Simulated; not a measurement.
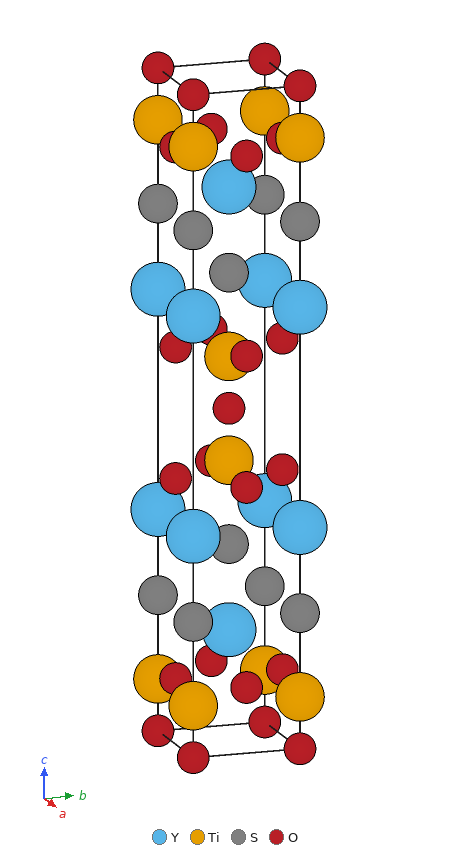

An orthographic spheres-only view of the structure, slightly off an axis. One conventional unit cell is framed, with atoms on its boundary repeated.

Y2Ti2S2O5, space group I4/mmm (No. 139), a = 3.770 Å, b = 3.770 Å, c = 22.960 Å, α = 90.00°, β = 90.00°, γ = 90.00°. The model was built from a structure listed in the Materials Project. Earlier steps of the study may have refined or changed the cell and positions. A calculation with the program used it as input.

This one geometry was computed with an electronic-structure code (DFT, plane waves, PAW) at six levels of theory: PBE with spin-orbit coupling, HSE06, dielectric-dependent PBE0 (fraction 1/eps_inf of PBE), PBE0, PBE and r2SCAN. It was relaxed beforehand with r2SCAN.

> Which level gives the highest pressure at this volume, and what does that say about its equilibrium volume?

Highest: PBE with spin-orbit coupling (2.2 GPa) and PBE (2.2 GPa), which points to the largest equilibrium volume. Lowest, with the smallest volume: HSE06 (-1.8 GPa) and PBE0 (-1.8 GPa). Levels within 0.5 GPa of each other can't be told apart.

> How does the band gap change with the level of theory?

PBE with spin-orbit coupling: a gap of 0.79 eV, direct; PBE: a gap of 0.84 eV, direct; r2SCAN: a gap of 1.14 eV, direct; dielectric-dependent PBE0 (fraction 1/eps_inf of PBE): a gap of 1.89 eV, direct; HSE06: a gap of 1.96 eV, direct; PBE0: a gap of 2.68 eV, direct.

> Collect the results in a table.

| level | cutoff (eV) | k-mesh of the run's cell | gap (eV) | pressure (GPa) |
| --- | --- | --- | --- | --- |
| PBE with spin-orbit coupling | 420 | 10×10×10 | 0.79 | 2.2 |
| HSE06 | 420 | 6×6×6 | 1.96 | -1.8 |
| dielectric-dependent PBE0 (fraction 1/eps_inf of PBE) | 420 | 6×6×6 | 1.89 | -0.2 |
| PBE0 | 420 | 6×6×6 | 2.68 | -1.8 |
| PBE | 420 | 10×10×10 | 0.84 | 2.2 |
| r2SCAN | 500 | 10×10×10 | 1.14 | 0.0 |

Gaps are taken on the k-mesh, the band path or extra points of each run.

Cost: 6 timed runs behind this (inputs of 11 atoms) needed 7.7 s to 7.7 min of wall time each (median 3.5 min), on 4 threads of AMD EPYC 9R45 (Zen 5). Among them: PBE band structure, 7.7 s; r2SCAN single point, 12 s; HSE06 single point, 6 min; PBE0 single point, 6.1 min. Launch command: `dft run input.yaml --threads 4 --pin off --max-ram 7372MiB --backend cpu --events-out ev --progress --plain --runs-dir out`. The times give a sense of scale, and aren't a controlled comparison. The hosts were shared with other jobs. The program was a development build.
